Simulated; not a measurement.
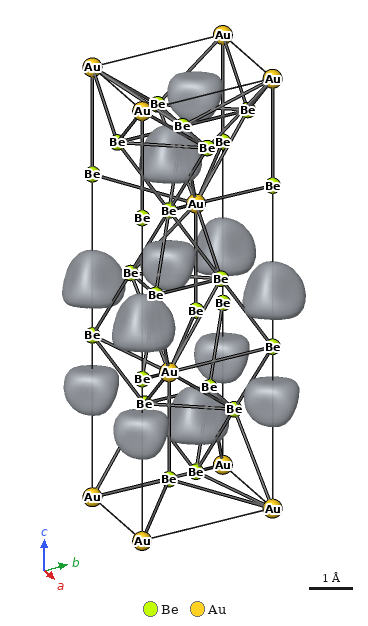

Figure. Be5Au. Isosurface of the electron localisation function at 0.7 (grey), seen slightly off an axis. Core shells and regions of very low density are left out. Sticks mark near contacts.

Space group R3m; changed on purpose from its base cell (biaxial strain in the a-b plane, c and atoms relaxed: +2.0 %); computed pressure about −4 GPa in this cell; computed without spin polarisation.

Method: DFT PBEsol, scalar-relativistic, plane waves, PAW.

In a PAW calculation such maps are meaningful between the atoms, not at the nuclei.

> Where are the electrons localised?

The surface consists of six pockets between the atoms, centred on no nucleus (multi-centre or interstitial), counted in one cell of 18 atoms. Any copies at cell faces, edges or corners count once. Profiles from the grid: Be–Be (2.15 Å): the ELF peaks at about 0.70 between the atoms. Be–Au (2.53 Å): the ELF is about 0.35 at the midpoint.

Run time: the PBEsol cell relaxation behind this (6 atoms in its input) took 26 s of wall time on one thread of Intel Xeon 6975P-C (Granite Rapids), with a peak memory of 0.52 GiB. The host was shared, so the time is rough. The program was a development build.
